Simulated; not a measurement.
System: HfB, space group Fm-3m (No. 225).

Starting cell:
```xyz
2
Lattice="0.0000 2.3100 2.3100 2.3100 0.0000 2.3100 2.3100 2.3100 0.0000" Properties=species:S:1:pos:R:3 pbc="T T T"
Hf    2.3100    2.3100    2.3100
B     0.0000    0.0000    0.0000
```

How it was computed, with an electronic-structure code: all atoms of one element of a crystal moved along a line, all else fixed, by plane-wave density functional theory with PAW datasets, free energies less that of the undisturbed cell, pressure positive in compression; scalar-relativistic. Level: PBE, no spin polarisation.

- wave cutoff: 420 eV
- k mesh: 18×18×18
- occupations: Gaussian
- smearing width: 0.15 eV
- k shift: (0, 0, 0) (mesh steps)
- start: as given
- moved element: B
- direction: (0, 0, −1) (Cartesian unit vector)

The points at displacement −0.15, −0.05, 0.1 and 0.2 follow from computed ones by symmetry.

What does the calculation give for the energy change, force along the direction (sum over moved atoms) and pressure against displacement? The displacement takes the values −0.200, −0.150, −0.100, −0.050, 0.000, 0.025, 0.050, 0.075, 0.100, 0.125, 0.150, 0.175, 0.200 Å.

The energy rises on both sides of the starting structure, which is therefore the lowest of these points. The energy change is 0.2458 eV/cell at displacement −0.200 Å and 0.2458 eV/cell at 0.200 Å; the lowest computed point is at displacement 0.000 Å (0.0000 eV/cell), and no other minimum shows. The force along the direction (sum over moved atoms) falls from 2.63 eV/Å at displacement −0.200 Å to −2.63 eV/Å at 0.200 Å, and changes sign near 0.000 Å. The pressure goes from 32.700 GPa at displacement −0.200 Å to 32.700 GPa at 0.200 Å, not monotonically, with a low of 29.803 GPa at 0.000 Å.

```
displacement (Å)  energy change (eV/cell)  force along the direction (sum over moved atoms) (eV/Å)  pressure (GPa)
          -0.200                   0.2458                                                     2.63          32.700
          -0.150                   0.1339                                                     1.86          31.414
          -0.100                   0.0581                                                     1.18          30.514
          -0.050                   0.0143                                                     0.58          29.981
           0.000                   0.0000                                                     0.00          29.803
           0.025                   0.0036                                                    -0.29          29.848
           0.050                   0.0143                                                    -0.58          29.981
           0.075                   0.0324                                                    -0.87          30.203
           0.100                   0.0581                                                    -1.18          30.514
           0.125                   0.0917                                                    -1.51          30.916
           0.150                   0.1339                                                    -1.86          31.414
           0.175                   0.1850                                                    -2.24          32.008
           0.200                   0.2458                                                    -2.63          32.700
```

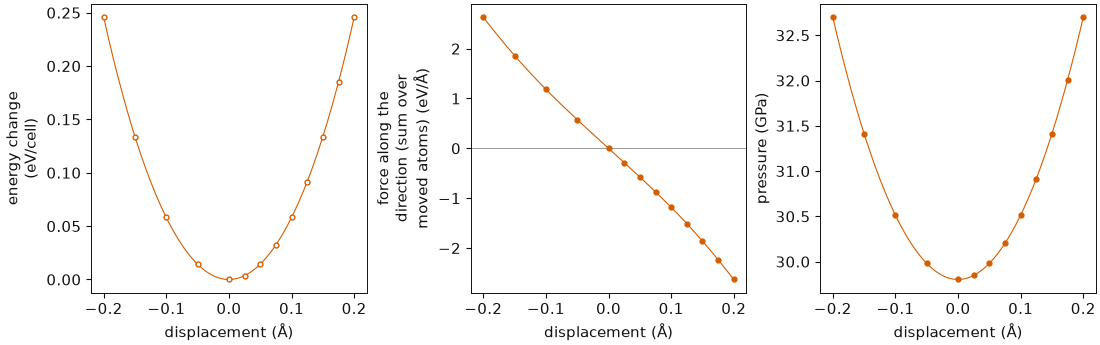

Caveats: reference crystal is not relaxed.

Run times: 9 of the runs behind this (PBE single point; inputs of 2 atoms) took 5.1 to 63 s of wall time each (median 40 s), on one thread of Arm Neoverse N1 or Arm Neoverse V2. Launch command: `dft run input.yaml --threads 1 --pin off --max-ram 2560MiB --backend cpu --events-out ev --progress --plain --runs-dir out`. The hosts were shared, and the program was a development build.
